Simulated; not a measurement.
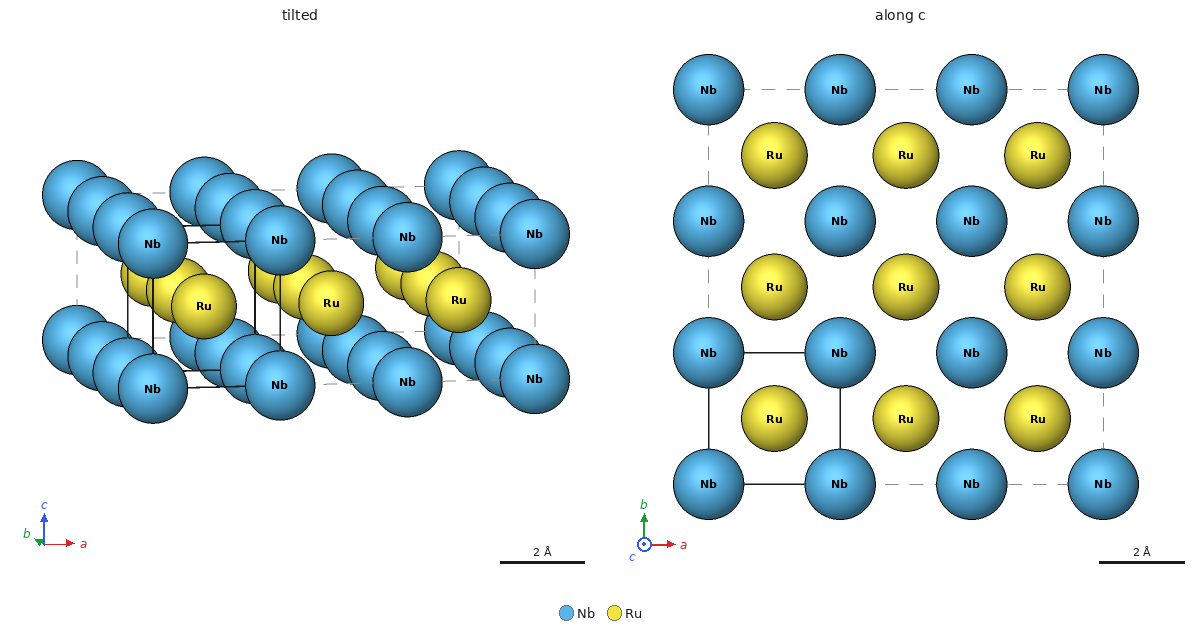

The figure gives a spheres-only picture of the atoms, viewed slightly off an axis and along the c axis. Solid lines give the conventional unit cell, repeated here 3×3×1 times. Cell: a = 3.106 Å, b = 3.106 Å, c = 3.500 Å, α = 90.00°, β = 90.00°, γ = 90.00°.

The formula is NbRu. It is primitive tetragonal, space group P4/mmm (No. 123). With Z = 1, the cell contains 1 Nb, 1 Ru. About every Nb there are eight Ru and four Nb (about 2.8 Å to Ru, 3.1 Å to Nb). Each Ru atom is coordinated by eight Nb and four Ru (about 2.8 Å to Nb, 3.1 Å to Ru). Some metal-metal contacts may not be counted.

The structure comes from a structure as deposited in the Crystallography Open Database. Earlier steps of the study may have refined or changed the cell and positions. It was run through an electronic-structure code as a DFT input.

At this level of theory the cell isn't at rest (stretched, at -11 GPa), so its distances can differ from those at equilibrium, the more so the softer the solid.

Time and hardware: the PBE single point behind this (2 atoms in its input) needed 4.6 s of wall time on one thread (processor not recorded). Launch command: `dft run input.yaml --threads 1 --pin off --max-ram 1331MiB --backend cpu --events-out ev --progress --plain --runs-dir out`. The program was a development build.
